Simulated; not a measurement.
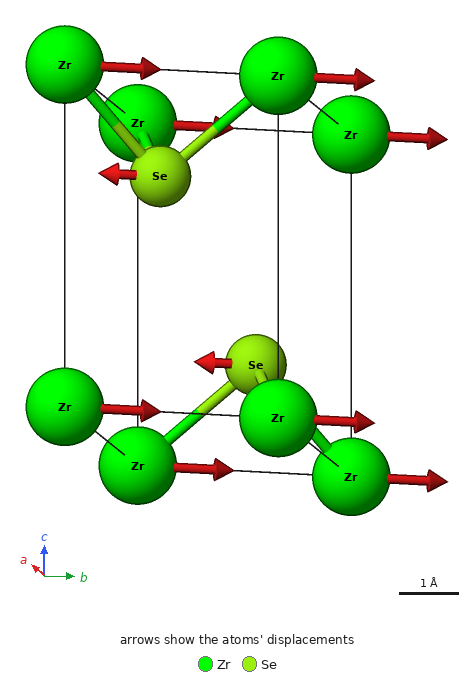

The lowest optical mode of solid ZrSe$_{2}$, space group P-3m1 (No. 164), at the zone centre. The red arrows give the relative displacements of the atoms. The picture is a ball-and-stick view of the cell of the calculation, seen from a free direction.

Level of theory: DFT PBEsol, scalar-relativistic, plane waves, PAW. Set-up: plane-wave cutoff 420 eV; k-point mesh 12 × 12 × 6; occupations gaussian; smearing width 0.02 eV; no spin polarisation.

Frequencies are those without the non-analytic (LO–TO) term.

Q: Is this crystal at a minimum with respect to the drawn distortion?

A: Yes: this softest mode has a real frequency, and so have all others here. That speaks for this wave vector alone: the rest of the zone wasn't checked in this run. This is the E_u mode (doubly degenerate; one member of the set is drawn) at 107 cm⁻¹, the lowest optical level, infrared-active by symmetry. The Zr sublattice moves against the Se sublattice, along b; the kinetic energy is shared as Zr 63 %, Se 37 %.

The PBEsol phonon run behind this took 3.5 min of wall time on one thread of Arm Neoverse V2, with a peak memory of 1.7 GiB. Launch command: `dft run input.yaml --threads 1 --pin off --max-ram 4096MiB --backend cpu --events-out ev --progress --plain --runs-dir out`. The host was shared with other jobs. The program was a development build.
